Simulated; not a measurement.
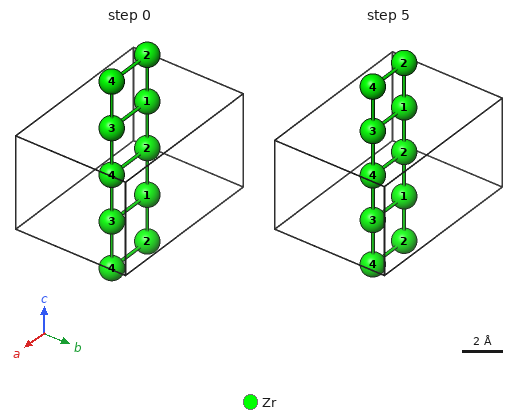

The structure of a wire of composition Zr before (left) and after (right) a relaxation, at one scale.

The picture is a ball-and-stick view of the cell of the calculation, with the vacuum cut short, seen from a free direction.

Case: ladder chain of atoms.

Theory: DFT PBE, scalar-relativistic, plane waves, PAW.

The input:
```yaml
crystal:
  lattice:
    - [12.0, 0.0, 0.0]
    - [0.0, 9.3, 0.0]
    - [0.0, 0.0, 5.7620566408]
  atoms:
    - { symbol: Zr, position: [0.373955011, 0.5, 0.0], spin: 1.5 }
    - { symbol: Zr, position: [0.373955011, 0.5, 0.5], spin: 1.5 }
    - { symbol: Zr, position: [0.626044989, 0.5, 0.0], spin: 1.5 }
    - { symbol: Zr, position: [0.626044989, 0.5, 0.5], spin: 1.5 }
basis:
  ecutwfc: 420
kpoints:
  mp_grid: { grid: [1, 1, 11] }
hamiltonian:
  xc: pbe
scf:
  occupations: { method: gaussian, width: 0.05 }
output:
  forces: true
  stress: true
  eigenvalues: true
  populations: true
  write_density: true
  write_potential: true
  elf: true
  volumetric_format: npy
magnetization:
  spin_polarized: true
relax:
  adjacent_minimum: "off"
  f_tol: 0.01
  max_steps: 45
  cell: { fix: [a, b, alpha, beta, gamma], stress_tol: 0.03 }
```

Launched with:
```bash
dft run input.yaml --threads 2 --pin off --max-ram 5120MiB --backend cpu --events-out ev --progress --plain --runs-dir out
```

Describe what moved and what it gained.

Answer. After 3 accepted moves (5 points after the start) the energy has fallen by 0.512 eV per cell of the calculation. The largest force component goes from 0.85 to 0.00051 eV/Å. The line search rejected the trial step at point 2 of the run, counted from 0. The SCF was repeated once at an unchanged geometry on a basis and grid sized afresh for the cell, which shifted the energy by 0.4 meV per cell of the calculation at most. The largest moves relative to the structure's centre, 0.18 Å, are those of Zr1, Zr2, Zr3 and Zr4. Along the periodic axis the drawn cell goes c 5.762 → 5.489 Å (−4.7 %). Among the contacts that change: Zr1–Zr3 3.025 → 2.669 Å, Zr1–Zr2 2.881 → 2.745 Å. The program noted that the starting moments weren't kept. The run may lie on a higher electronic state than the lowest, so the end point isn't shown to be the ground-state structure. Cost: 2.1 min on 2 threads of Intel(R) Xeon(R) Platinum 8375C CPU @ 2.90GHz (Ice Lake), on a shared host, peak memory 0.98 GiB.

Limits of the set-up: the k-point mesh may be coarse for a cell with partly filled bands.
